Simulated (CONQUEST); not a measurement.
**Single-point calculation, with input and output: WS2**

- system: WS2 (P6₃/mmc, 12 atoms in the cell)
- method: Kohn-Sham DFT of a periodic cell, PBEsol, PseudoDojo NC PBEsol, no spin polarisation (CONQUEST 1.3)

The structure derives from an entry of the Crystallography Open Database.

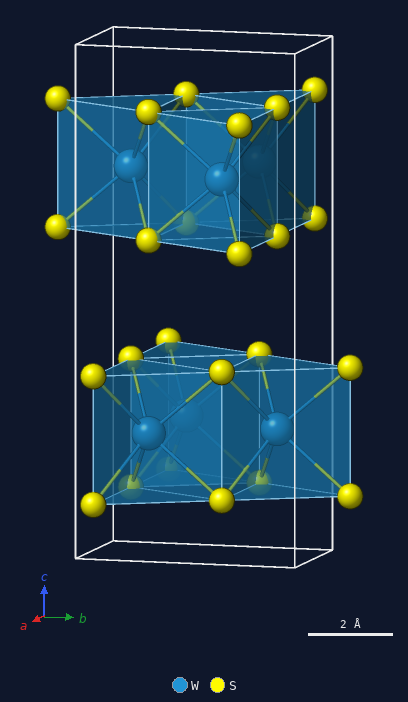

Figure 1. The input geometry (polyhedral view of the cell of the calculation, seen slightly off an axis; polyhedra are completed across the faces of the cell). An atom can appear more than once, as a periodic image.

## Input file
```
IO.Title WS2
IO.Coordinates coords.dat
IO.FractionalAtomicCoords T
IO.Iprint 2
IO.Iprint_init 1
General.NumberOfSpecies 2
General.PseudopotentialType hamann
AtomMove.TypeOfRun static
AtomMove.FullStress T
Grid.GridCutoff 120
DM.SolutionMethod diagon
Diag.MPMesh T
Diag.GammaCentred T
Diag.MPMeshX 8
Diag.MPMeshY 5
Diag.MPMeshZ 3
Diag.kT 0.00183747
minE.SCTolerance 1e-6
SC.MaxIters 100
IO.AtomChargeOutput T
SC.KerkerPreCondition T
SC.KerkerFactor 0.3
SC.LinearMixingFactor 0.3
IO.DumpChargeDensity T
IO.DumpESPot T
%block ChemicalSpeciesLabel
1 183.850 W
2 32.070 S
%endblock
```

Run on 1 thread of Intel Xeon @ 2.50GHz (Skylake/Cascade Lake), 189 GiB of memory available, shared host.

Launched with:
```bash
OMP_NUM_THREADS=1 Conquest
```

## What the program printed
```
Simulation cell dimensions:     6.0093 a0 x    10.4085 a0 x    23.6216 a0

      Atomic coordinates (a0)
         Atom         X         Y         Z  Species
            1    0.0000    3.4695    5.9054        1
            2    3.0047    8.6737    5.9054        1
            3    0.0000    6.9390   17.7162        1
            4    3.0047    1.7347   17.7162        1
            5    0.0000    3.4695   14.7635        2
            6    3.0047    8.6737   14.7635        2
            7    0.0000    6.9390    2.9527        2
            8    3.0047    1.7347    2.9527        2
            9    0.0000    3.4695   20.6689        2
           10    3.0047    8.6737   20.6689        2
           11    0.0000    6.9390    8.8581        2
           12    3.0047    1.7347    8.8581        2

         Monkhorst-Pack mesh:   8 x   5 x   3 gamma-centred
        This calculation includes non-local pseudopotentials,
         with a maximum core radius of      7.87260436

    Job title: WS2
    Job to be run: static calculation

    Ground state search:
      Support functions represented with PAO basis
      1:1 PAO to SF mapping
      Non-spin-polarised electrons
      Solving for the K matrix using diagonalisation
      Using Fermi-Dirac smearing

    Integration grid size:     32 x   60 x  120

    Integration grid spacing:  0.188 a0 x 0.173 a0 x 0.197 a0

    Number of species:  2
    --------------------------------------------------------
    |   #  mass (au)  Charge (e)  SF Rad (a0)  NSF  Label  |
    --------------------------------------------------------
    |   1    183.850      14.000        8.071   19  W      |
    |   2     32.070       6.000        6.299   13  S      |
    --------------------------------------------------------
          SCF tolerance:                 0.00000100
          SCF iterations:               100

    LibXC version:  6. 2. 2
    Using the GGA functional Perdew, Burke & Ernzerhof SOL
    Using the GGA functional Perdew, Burke & Ernzerhof SOL

           radial cut-off to be used is taken to be max PAO cut-off radius for this species:    7.872604

           greatest ang. mom. for making density from PAOs:  2

           radial cut-off to be used is taken to be max PAO cut-off radius for this species:    6.083497

           greatest ang. mom. for making density from PAOs:  2
    Minimum blocs/proc is     3600. Maximum blocs/proc is     3600
    set_atom_dens: In set_atomic_density, electrons :     104.000000000000
 matrix_size & matrix_size_padH =          180         180

    Screened ion int: energy:    -278.712318463081 Ha

    new_SC_potl: Starting.  Tolerance:  0.10000E-05

    PulayMixSC: Starting Pulay mixing, A_up =  0.300 A_dn =  0.300
    PulayMixSC: Spin non-polarised calculation.
    PulayMixSC: with Kerker preconditioning, q0 =  0.300
          Harris-Foulkes Energy            :      -391.771000420167411 Ha
          (TS=0 as O(N) or entropic contribution is negligible)
          DFT Total Energy                 :      -391.674731765746515 Ha
          Total number of electrons        :       104.000000000000199
    PulayMixSC: Pulay iteration     1 residual:              0.15159E-02
          Harris-Foulkes Energy            :      -391.755111284082204 Ha
          (TS=0 as O(N) or entropic contribution is negligible)
          DFT Total Energy                 :      -391.704881156662225 Ha
          Total number of electrons        :       104.000030339063585
    PulayMixSC: Pulay iteration     2 residual:              0.11612E-02
          Harris-Foulkes Energy            :      -391.735852642742543 Ha
          (TS=0 as O(N) or entropic contribution is negligible)
          DFT Total Energy                 :      -391.726625331719731 Ha
          Total number of electrons        :       104.000114009982667
    PulayMixSC: Pulay iteration     3 residual:              0.32238E-03
          Harris-Foulkes Energy            :      -391.734181533058234 Ha
          (TS=0 as O(N) or entropic contribution is negligible)
          DFT Total Energy                 :      -391.733101300776127 Ha
          Total number of electrons        :       104.000093709787492
    PulayMixSC: Pulay iteration     4 residual:              0.15221E-03
          Harris-Foulkes Energy            :      -391.733932247171197 Ha
          (TS=0 as O(N) or entropic contribution is negligible)
          DFT Total Energy                 :      -391.732597493532296 Ha
          Total number of electrons        :       104.000104921650276
    PulayMixSC: Pulay iteration     5 residual:              0.91176E-04
          Harris-Foulkes Energy            :      -391.733697113354538 Ha
          (TS=0 as O(N) or entropic contribution is negligible)
          DFT Total Energy                 :      -391.733456777535707 Ha
          Total number of electrons        :       104.000101787229013
    PulayMixSC: Pulay iteration     6 residual:              0.41226E-04
          Harris-Foulkes Energy            :      -391.733688704147312 Ha
          (TS=0 as O(N) or entropic contribution is negligible)
          DFT Total Energy                 :      -391.733543749719274 Ha
          Total number of electrons        :       104.000104302840541
    PulayMixSC: Pulay iteration     7 residual:              0.32967E-04
          Harris-Foulkes Energy            :      -391.733674286872088 Ha
          (TS=0 as O(N) or entropic contribution is negligible)
          DFT Total Energy                 :      -391.733664191552464 Ha
          Total number of electrons        :       104.000102650761775
    PulayMixSC: Pulay iteration     8 residual:              0.13700E-04
          Harris-Foulkes Energy            :      -391.733677365456288 Ha
          (TS=0 as O(N) or entropic contribution is negligible)
          DFT Total Energy                 :      -391.733673466424307 Ha
          Total number of electrons        :       104.000102104622073
    PulayMixSC: Pulay iteration     9 residual:              0.10870E-04
          Harris-Foulkes Energy            :      -391.733679100486597 Ha
          (TS=0 as O(N) or entropic contribution is negligible)
          DFT Total Energy                 :      -391.733676634372387 Ha
          Total number of electrons        :       104.000101844749821
    PulayMixSC: Pulay iteration    10 residual:              0.91517E-05
          Harris-Foulkes Energy            :      -391.733680111069134 Ha
          (TS=0 as O(N) or entropic contribution is negligible)
          DFT Total Energy                 :      -391.733679538981391 Ha
          Total number of electrons        :       104.000101688451238
    PulayMixSC: Pulay iteration    11 residual:              0.29775E-05
          Harris-Foulkes Energy            :      -391.733679800441678 Ha
          (TS=0 as O(N) or entropic contribution is negligible)
          DFT Total Energy                 :      -391.733679907840155 Ha
          Total number of electrons        :       104.000101898692833
    PulayMixSC: Pulay iteration    12 residual:              0.19474E-05
          Harris-Foulkes Energy            :      -391.733679823188538 Ha
          (TS=0 as O(N) or entropic contribution is negligible)
          DFT Total Energy                 :      -391.733679922483134 Ha
          Total number of electrons        :       104.000101910138895
    PulayMixSC: Pulay iteration    13 residual:              0.16444E-05
          Harris-Foulkes Energy            :      -391.733679940685306 Ha
          (TS=0 as O(N) or entropic contribution is negligible)
          DFT Total Energy                 :      -391.733679936231624 Ha
          Total number of electrons        :       104.000101823815356
    PulayMixSC: Pulay iteration    14 residual:              0.58586E-06
    PulayMixSC: Reached SCF tolerance of  0.58586E-06 after     14 iterations
      | Number of electrons      =       104.000102
      |* band energy as 2Tr[K.H] =       -92.661177574657373 Ha
      |  screened ion-ion energy =      -278.712318463080976 Ha
      |  Ha correction           =         0.811769329673901 Ha
      |  XC correction           =       -21.171919080549941 Ha
      |* Harris-Foulkes energy   =      -391.733679940685306 Ha
      |* DFT total energy        =      -391.733679936231624 Ha
      |  estimated accuracy      =        -0.000000004453682 Ha

    force: Forces on atoms (Ha/a0)
    force:  Atom   X              Y              Z
    force:     1  -0.0000000013  -0.0001494122  -0.0000000000
    force:     2  -0.0000000013  -0.0001494122  -0.0000000000
    force:     3  -0.0000000025   0.0001494161   0.0000000000
    force:     4  -0.0000000025   0.0001494161  -0.0000000000
    force:     5   0.0000000001  -0.0000418757  -0.0065261626
    force:     6   0.0000000001  -0.0000418757  -0.0065261626
    force:     7  -0.0000000003   0.0000418759  -0.0065261626
    force:     8  -0.0000000003   0.0000418759  -0.0065261626
    force:     9   0.0000000001  -0.0000418757   0.0065261626
    force:    10   0.0000000001  -0.0000418757   0.0065261626
    force:    11  -0.0000000003   0.0000418759   0.0065261626
    force:    12  -0.0000000003   0.0000418759   0.0065261626

    force: Maximum force :        0.00652616(Ha/a0) on atom         8 in z direction
    force: Force Residual:        0.00532940 Ha/a0
    force: Total stress:          0.40024337    -0.00000006     0.00000000 GPa
                            -0.00000012     0.44194339    -0.00000000
                             0.00000000     0.00000000    -2.46582222
    force: Average pressure:      0.54121182 GPa

    force: Finished force
    get_E_and_F: Change in energy during last step of electronic optimisation: -0.11750E-06

    BIBLIOGRAPHY: Please consider citing the following references in the conquest.bib file

    CONQUEST:         Bowler2002pt, Miyazaki2004, Nakata2020
    Basis:            Bowler2019
    DM:               Bowler:2006xr
    Pseudopotentials: Hamann2013, Bowler2019
    XC references from LibXC:
```

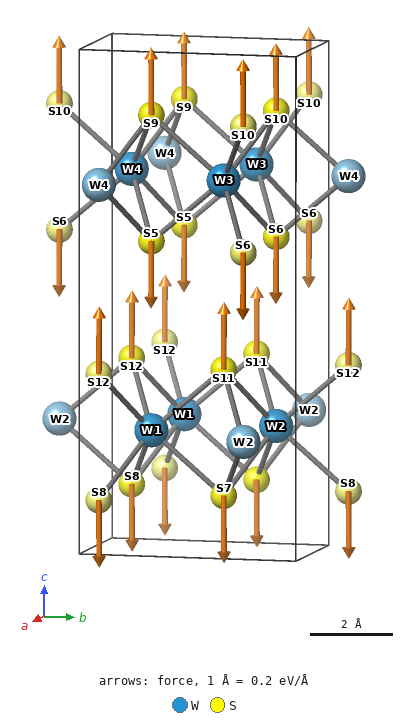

Figure 2. Forces on the atoms as orange arrows (ball-and-stick view of the cell of the calculation, seen slightly off an axis; neighbours outside the cell are drawn fainter; atoms are numbered from 1 in the order of the input); the smallest are left out. The largest act on all 8 S atoms (0.34 eV/Å). The geometry is not a stationary point of this energy.

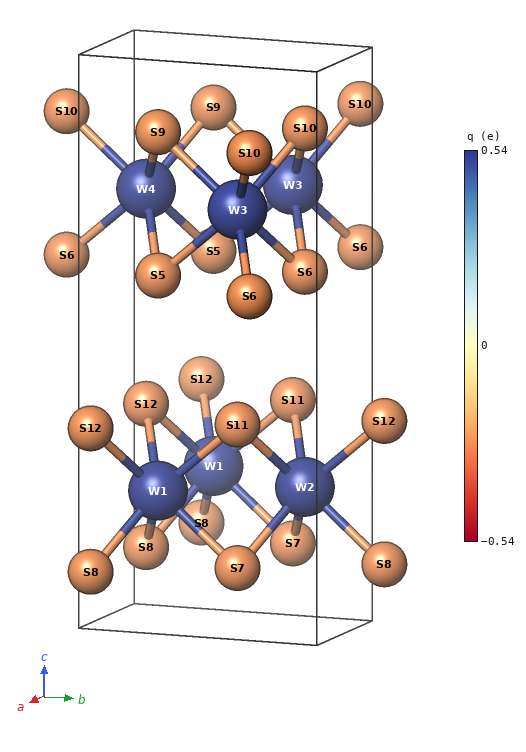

Figure 3. Mulliken charges, as the colour of each atom (ball-and-stick view of the cell of the calculation, seen slightly off an axis; bonded neighbours outside the cell are drawn too; atoms are numbered from 1 in the order of the input; Mulliken charges depend strongly on the basis). By element: W +0.52 and S −0.26 e.

## Summary

| quantity | value |
| --- | --- |
| outcome | converged |
| space group (tolerance 0.01 Å) | P6₃/mmc (194) |
| electrons treated | 104 |
| free energy | −10659.6165 eV |
| gap on the k-point mesh | 1.07 eV |
| pressure | 0.54 GPa |
| largest force (length of the vector) | 0.336 eV/Å |
| wall time | 9.6 min |
| peak memory | 1.7 GiB |

## Remarks

Spin–orbit coupling is left out, which matters for W.
